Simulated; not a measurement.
Single-point calculation, with input and output: NbN (part 1 of 3)

- system: NbN (Fm-3m, 4 atoms in the cell)
- method: DFT LDA+U+J, spin-orbit coupling, plane waves, PAW, U = 4 eV, J = 0.5 eV on Nb atom 1 d; U = 4 eV, J = 0.5 eV on Nb atom 3 d

The structure derives from an entry of the Crystallography Open Database. The run did not end well. It belongs to a series of runs on one base structure; here: canted directions free. Figures and captions count atoms from 1; the log counts them from 0 in places.

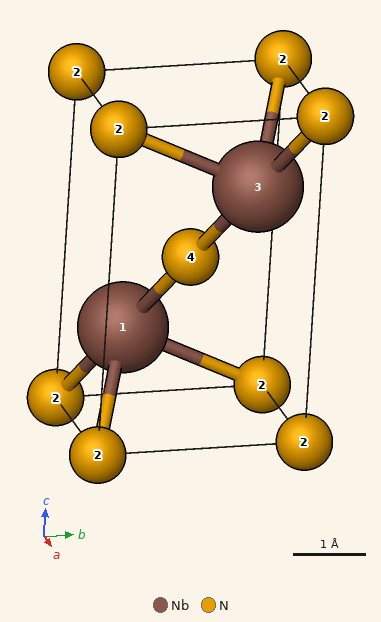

Fig. 1: The input geometry (ball-and-stick view of the reduced cell, seen slightly off an axis; atoms are numbered from 1 in the order of the input).

**What the run reported**

- outcome: stopped at the time limit
- space group (tolerance 0.01 Å): Fm-3m (225)
- electrons treated: 36
- free energy: −9631.5267 eV
- Fermi energy: 20.469 eV
- net moment of the cell: 0.00 μB
- integrated absolute moment: 0.00 μB
- pressure: −5.11 GPa
- largest force (length of the vector): under 0.001 eV/Å
- hardware: 2 threads of AMD EPYC (Zen 5), 16 GiB of memory available, shared host
- wall time: 4.2 min (CPU time 8.3 min)
- peak memory: 2.6 GiB

**Diagnosis**

The run was cut off by its time limit, so the output is incomplete. The program warns: starting moments were lost or changed; the typed occupations were not kept; the SCF threshold is looser than advised for the printed stress.

**Input**
```yaml
crystal:
  lattice:
    - [0.0, 2.19450073, 2.19450073]
    - [2.19450073, 0.0, 2.19450073]
    - [4.38900146, 4.38900146, 0.0]
  atoms:
    - { symbol: Nb, position: [0.5, 0.5, 0.25], spin: 2.0, spin_axis: [0.0, 0.0, 1.0] }
    - { symbol: "N", position: [0.0, 0.0, 0.0] }
    - { symbol: Nb, position: [0.5, 0.5, 0.75], spin: 2.0, spin_axis: [0.866025, 0.0, -0.5] }
    - { symbol: "N", position: [0.0, 0.0, 0.5] }
basis:
  ecutwfc: 420
  ecutrho_ratio: 4
kpoints:
  mp_grid: { grid: [7, 7, 7] }
hamiltonian:
  xc: lda
  hubbard:
    sites:
      - { site: 0, l: d, u: 4.0, j: 0.5, starting_ns: [{ occupation_matrix: s0 }] }
      - { site: 2, l: d, u: 4.0, j: 0.5, starting_ns: [{ occupation_matrix: s2 }] }
    occupation_matrices:
      s0:
        spinor_matrix:
          - [[0.02, 0.0], [-0.00052, 0.0], [-0.00094, 0.0], [0.0, 0.0], [0.00156, 0.0], [0.0, 0.0], [0.0, 0.0], [0.0, 0.0], [0.0, 0.0], [0.0, 0.0]]
          - [[-0.00052, 0.0], [0.63051, 0.0], [-0.3303, 0.0], [-0.00143, 0.0], [-0.31331, 0.0], [0.0, 0.0], [0.0, 0.0], [0.0, 0.0], [0.0, 0.0], [0.0, 0.0]]
          - [[-0.00094, 0.0], [-0.3303, 0.0], [0.64864, 0.0], [0.00122, 0.0], [-0.30483, 0.0], [0.0, 0.0], [0.0, 0.0], [0.0, 0.0], [0.0, 0.0], [0.0, 0.0]]
          - [[0.0, 0.0], [-0.00143, 0.0], [0.00122, 0.0], [0.02, 0.0], [0.00026, 0.0], [0.0, 0.0], [0.0, 0.0], [0.0, 0.0], [0.0, 0.0], [0.0, 0.0]]
          - [[0.00156, 0.0], [-0.31331, 0.0], [-0.30483, 0.0], [0.00026, 0.0], [0.68084, 0.0], [0.0, 0.0], [0.0, 0.0], [0.0, 0.0], [0.0, 0.0], [0.0, 0.0]]
          - [[0.0, 0.0], [0.0, 0.0], [0.0, 0.0], [0.0, 0.0], [0.0, 0.0], [0.02, 0.0], [0.0, 0.0], [0.0, 0.0], [0.0, 0.0], [0.0, 0.0]]
          - [[0.0, 0.0], [0.0, 0.0], [0.0, 0.0], [0.0, 0.0], [0.0, 0.0], [0.0, 0.0], [0.02, 0.0], [0.0, 0.0], [0.0, 0.0], [0.0, 0.0]]
          - [[0.0, 0.0], [0.0, 0.0], [0.0, 0.0], [0.0, 0.0], [0.0, 0.0], [0.0, 0.0], [0.0, 0.0], [0.02, 0.0], [0.0, 0.0], [0.0, 0.0]]
          - [[0.0, 0.0], [0.0, 0.0], [0.0, 0.0], [0.0, 0.0], [0.0, 0.0], [0.0, 0.0], [0.0, 0.0], [0.0, 0.0], [0.02, 0.0], [0.0, 0.0]]
          - [[0.0, 0.0], [0.0, 0.0], [0.0, 0.0], [0.0, 0.0], [0.0, 0.0], [0.0, 0.0], [0.0, 0.0], [0.0, 0.0], [0.0, 0.0], [0.02, 0.0]]
      s2:
        spinor_matrix:
          - [[0.02, 0.0], [-0.00013, 0.0], [-0.00024, 0.0], [0.0, 0.0], [0.00039, 0.0], [0.0, 0.0], [-0.00023, 0.0], [-0.00041, 0.0], [0.0, 0.0], [0.00068, 0.0]]
          - [[-0.00013, 0.0], [0.17263, 0.0], [-0.08257, 0.0], [-0.00036, 0.0], [-0.07833, 0.0], [-0.00023, 0.0], [0.26436, 0.0], [-0.14302, 0.0], [-0.00062, 0.0], [-0.13567, 0.0]]
          - [[-0.00024, 0.0], [-0.08257, 0.0], [0.17716, 0.0], [0.00031, 0.0], [-0.07621, 0.0], [-0.00041, 0.0], [-0.14302, 0.0], [0.27221, 0.0], [0.00053, 0.0], [-0.13199, 0.0]]
          - [[0.0, 0.0], [-0.00036, 0.0], [0.00031, 0.0], [0.02, 0.0], [6.0e-05, 0.0], [0.0, 0.0], [-0.00062, 0.0], [0.00053, 0.0], [0.0, 0.0], [0.00011, 0.0]]
          - [[0.00039, 0.0], [-0.07833, 0.0], [-0.07621, 0.0], [6.0e-05, 0.0], [0.18521, 0.0], [0.00068, 0.0], [-0.13567, 0.0], [-0.13199, 0.0], [0.00011, 0.0], [0.28615, 0.0]]
          - [[0.0, 0.0], [-0.00023, 0.0], [-0.00041, 0.0], [0.0, 0.0], [0.00068, 0.0], [0.02, 0.0], [-0.00039, 0.0], [-0.00071, 0.0], [0.0, 0.0], [0.00117, 0.0]]
          - [[-0.00023, 0.0], [0.26436, 0.0], [-0.14302, 0.0], [-0.00062, 0.0], [-0.13567, 0.0], [-0.00039, 0.0], [0.47788, 0.0], [-0.24772, 0.0], [-0.00107, 0.0], [-0.23498, 0.0]]
          - [[-0.00041, 0.0], [-0.14302, 0.0], [0.27221, 0.0], [0.00053, 0.0], [-0.13199, 0.0], [-0.00071, 0.0], [-0.24772, 0.0], [0.49148, 0.0], [0.00092, 0.0], [-0.22862, 0.0]]
          - [[0.0, 0.0], [-0.00062, 0.0], [0.00053, 0.0], [0.0, 0.0], [0.00011, 0.0], [0.0, 0.0], [-0.00107, 0.0], [0.00092, 0.0], [0.02, 0.0], [0.00019, 0.0]]
          - [[0.00068, 0.0], [-0.13567, 0.0], [-0.13199, 0.0], [0.00011, 0.0], [0.28615, 0.0], [0.00117, 0.0], [-0.23498, 0.0], [-0.22862, 0.0], [0.00019, 0.0], [0.51563, 0.0]]
    ns_hold: { iters: 8 }
scf:
  occupations: { method: gaussian, width: 0.05 }
  lower_state_search: "off"
  max_iter: 150
output:
  forces: true
  stress: true
  eigenvalues: true
  populations: true
  hubbard: { sites: [{ site: 0, l: d }, { site: 2, l: d }] }
  write_density: true
  write_potential: true
  elf: true
  volumetric_format: npy
magnetization:
  noncollinear: true
  spin_orbit: true
```

Launch command:
```bash
dft run input.yaml --threads 2 --pin off --max-ram 3072MiB --backend cpu --events-out ev --progress --plain --runs-dir out
```

**The program's output**
```
Warning: output.stress: scf.convergence.dr2_threshold = 1e-7 eV (the SCF's general default) is looser than the 4e-10 eV advised for a printed stress (1e-10 eV for each atom of the cell: 4). What an SCF threshold leaves in a stress goes as its square root, and in the free energy as the threshold itself, and one threshold admits the most on a small cell: of the crystals measured, under no hybrid functional and no lock of the moments, on runs that ended without the residual-converged pass, on stresses that held no estimate of that error, the worst erred by over 100 MPa in a component at 1e-7 eV an atom and by under 5 at 1e-10. Set scf.convergence.dr2_threshold to 4e-10 eV or tighter. The threshold is an SCF's pass mark: one that does not reach it within its budget of iterations ends unconverged, or closes short of it on a stop that the run arms, and scf.convergence.dr2_threshold's page says what that costs each kind of run
Nb: projections on atomic orbitals take those of the free atom [Ar 3d10] 4s2 4p6 4d4 5s1, of charge +0.00 (hamiltonian.pseudopotentials.projection_atoms); the dataset's partial waves leave at most 2.8e-8 of an orbital's norm unspanned inside its sphere
N: projections on atomic orbitals take those of the free atom [He] 2s2 2p3, of charge +0.00 (hamiltonian.pseudopotentials.projection_atoms); the dataset's partial waves leave at most 3.0e-12 of an orbital's norm unspanned inside its sphere
Engine: dft, x86_64-unknown-linux-gnu
Pseudopotentials: kind: paw_fr
Pseudopotential: Nb, paw_fr, valence charge 13, recommended cutoff 420 eV (normal), Nb.paw#standard-fr
Pseudopotential: N, paw_fr, valence charge 5, recommended cutoff 420 eV (normal), N.paw#standard-fr
Functional definition: SPW92
  exchange = slater_x
  correlation = pw_c
Crystal: 4 atoms, lattice volume = 42.273 Å³
Basis set: ecut = 420 eV, 821 PW (Γ)
Bands: 44, of which v1, the nominal top of the filled ones, is band 36 counted from 1 (35 counted from 0)
Symmetry: 2 space group operations
Magnetic group: BNS 2.4 (UNI 4), of the structure as read, at distance tolerance 3.5e-5 Å
k-points: 172 of 343
Projection manifold: j_resolved (fully-relativistic pseudo-atomic orbitals)
Non-local potential: Nb, projectors of the file, l = 0: 3, l = 1: 4, l = 2: 4, l = 3: 2
Non-local potential: N, projectors of the file, l = 0: 2, l = 1: 4, l = 2: 2
PAW form: soft (Blöchl's): semilocal exchange-correlation on the pseudo side does not see the compensation charge
PAW frozen core: Nb, regenerated for the run's functional, and the local potential with it (the file was generated under x = pbe(κ = 0.804, μ = 0.2195149727645171), c = pbe(β = 0.06672455060314922))
PAW frozen core: N, regenerated for the run's functional, and the local potential with it (the file was generated under x = pbe(κ = 0.804, μ = 0.2195149727645171), c = pbe(β = 0.06672455060314922))
PAW one-centre angular grid: Nb, 590 points (default); XC on 64 Gauss nodes
PAW one-centre angular grid: N, 110 points (default); XC on 64 Gauss nodes
Initial density: superposition of atomic densities (chi_scale 0.1, normalization cell, long waves kept (reshape's long-wave potential 0.00 eV rms))
Starting moments: Σ|m| = 4 μB on 2 of 4 sites
Initial wavefunctions: pseudopotential atomic-orbital guess
Functional: x = slater, c = lda
```
